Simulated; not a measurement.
NbN (slab)

```cif
data_structure
_symmetry_space_group_name_H-M 'P 1'
_symmetry_Int_Tables_number 1
_cell_length_a 6.2530
_cell_length_b 6.2530
_cell_length_c 24.3819
_cell_angle_alpha 90.000
_cell_angle_beta 90.000
_cell_angle_gamma 120.000
_cell_volume 825.61
loop_
_atom_site_label
_atom_site_type_symbol
_atom_site_fract_x
_atom_site_fract_y
_atom_site_fract_z
_atom_site_occupancy
Nb1 Nb 0.16667 0.33333 0.32811 1
Nb2 Nb 0.16667 0.83333 0.32811 1
Nb3 Nb 0.66667 0.33333 0.32811 1
Nb4 Nb 0.66667 0.83333 0.32811 1
N1 N 0.33333 0.16667 0.38046 1
N2 N 0.33333 0.66667 0.38046 1
N3 N 0.83333 0.16667 0.38046 1
N4 N 0.83333 0.66667 0.38046 1
Nb5 Nb 0.50000 0.50000 0.43281 1
Nb6 Nb 0.50000 0.00000 0.43281 1
Nb7 Nb 0.00000 0.50000 0.43281 1
Nb8 Nb 0.00000 0.00000 0.43281 1
N5 N 0.65827 0.33874 0.48392 1
N6 N 0.65471 0.81292 0.48370 1
N7 N 0.18781 0.34506 0.48377 1
N8 N 0.16944 0.83257 0.48448 1
Nb9 Nb 0.85092 0.65501 0.54473 1
Nb10 Nb 0.84079 0.16082 0.52842 1
Nb11 Nb 0.34910 0.65272 0.54978 1
Nb12 Nb 0.34447 0.15064 0.54628 1
N9 N 0.01388 0.49916 0.57958 1
N10 N 0.00825 0.99135 0.57621 1
N11 N 0.51059 0.49089 0.58205 1
N12 N 0.50213 0.98723 0.57973 1
```

Not relaxed (largest force component 1.5 eV/Å).

These are results of an electronic-structure code, DFT PBE, scalar-relativistic, plane waves, PAW, not measurements.

> What will maps of the valence pseudo-density show?

Nb–N (1.92 Å): the density is about 1.1 e/Å³ at the midpoint.

> Does the calculation give a band gap?

It has no gap at the Fermi level in this calculation.

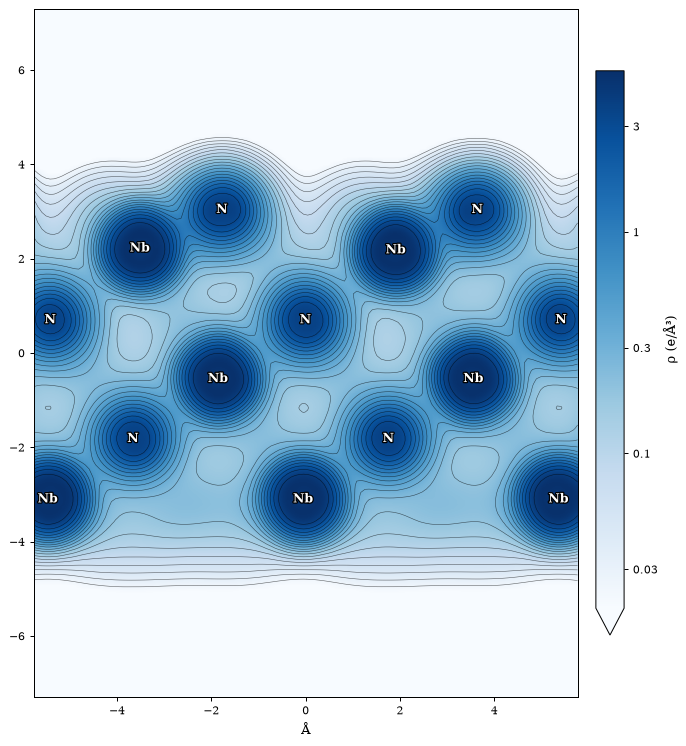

Computed valence pseudo-density on the (110) plane of the calculation cell, a cut from vacuum to vacuum. 

In a PAW calculation such maps are meaningful between the atoms, not at the nuclei.

The PBE single point behind this (24 atoms in its input) needed 16 s (wall time) on 4 threads of Intel Xeon 6975P-C (Granite Rapids), with a peak memory of 2.4 GiB. Launch command: `dft run input.yaml --threads 4 --pin off --max-ram 10240MiB --backend cpu --events-out ev --progress --plain --runs-dir out`. The host was shared with other jobs. The program was a development build.
